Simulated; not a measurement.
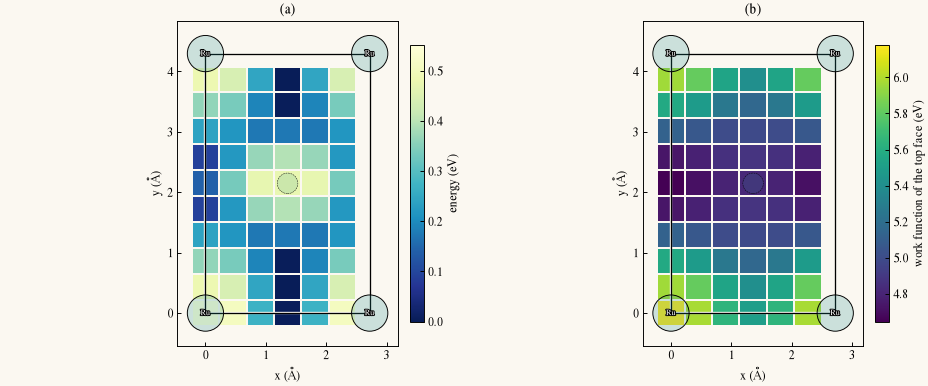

H on a Ru(100) slab cut from the P6_3/mmc phase, its upper half relaxed before the scan (6 atoms of substrate and one adsorbate in a 1 × 1 cell). H is moved over the surface cell; relaxed at each place: the height of the adsorbate's atoms; substrate rigid; the origin of the map has the adsorbate above Ru6. Places are given modulo a cell vector. The map is drawn in real space over the plane of the surface. The grid has 6 × 10 points; 24 points were computed and 36 follow by symmetry. All energies are given in eV relative to the lowest grid point. With one adsorbate in each 1 × 1 cell, its nearest image is 2.7 Å away, so neighbouring adsorbates interact. These are results of DFT PBE, scalar-relativistic, plane waves, PAW, not measurements. Settings: cutoff 420 eV, k-mesh 10×6×1, gaussian smearing 0.1 eV, no spin polarisation.

Panel (a) is the energy and panel (b) the computed work function of the top face on the same grid.

The picture shows one coloured cell a grid point, labelled circles for the atoms of the top layer and small ones for the second layer, the outline of one cell of the plane.

### How does the work function of the top face vary over the map, and what is it at the lowest grid point?

It runs from 4.65 eV at the trough between two rows of top atoms, (0/6, 5/10) of the cell vectors to 6.18 eV at the top site over a surface Ru atom, (0/6, 0/10) of the cell vectors. At the lowest grid point, (3/6, 1/10) of the cell vectors [nearest 2 Ru at 1.81 Å], it is 5.40 eV.

PAW datasets: the set soft_1.

The run behind this (7 atoms in its input) needed 5.1 min of wall time on 4 threads of Intel Xeon 6975P-C (Granite Rapids). Launch command: `dft run input.yaml --threads 4 --pin off --max-ram 12288MiB --backend cpu --events-out ev --progress --plain --runs-dir out`. The host was shared with other jobs. The program was a development build.
